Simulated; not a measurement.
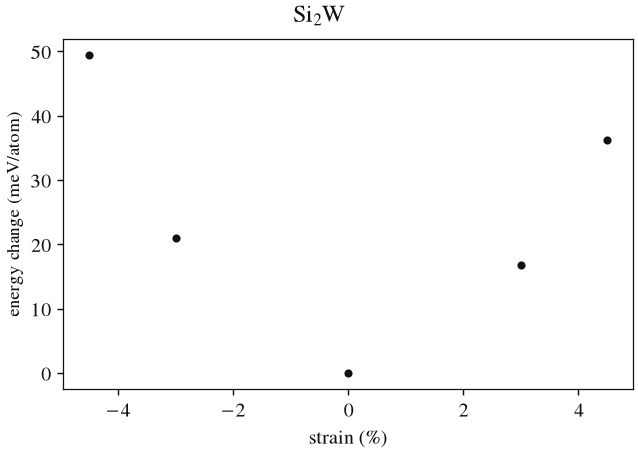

The plot gives the computed energy change against strain for Si₂W, space group I4/mmm (No. 139).

Cell as given: a = 3.229 Å, b = 3.229 Å, c = 7.867 Å, α = 90.00°, β = 90.00°, γ = 90.00°; 6 atoms.

Calculation: energy, stress and cell of a relaxed crystal along a series of strains, atoms and what the cell freedom names relaxed within the symmetry; plane waves with PAW datasets, Γ-centred k mesh; energies extrapolated to zero smearing. Level: PBE, no spin polarisation.

wave cutoff 420 eV; k mesh 12×12×6; occupations Gaussian; smearing width 0.1 eV; strain kind uniaxial along c; cell freedom lengths a and b free, angles held.

The points at strain −1.5 % and 1.5 % are left out of the plot. What values does the calculation give there?

| strain (%) | energy change (meV/atom) |
| --- | --- |
| −1.5 | 5.10 |
| 1.5 | 4.32 |

Note: given cell holds a small stress on this mesh.

Time and hardware: 7 timed runs behind this (inputs of 6 atoms) took 14 to 21 s of wall time each (median 15 s), on one thread of AMD EPYC 9R45 (Zen 5) or Intel Xeon Platinum 8259CL (Skylake/Cascade Lake). The hosts were shared, and the program was a development build.
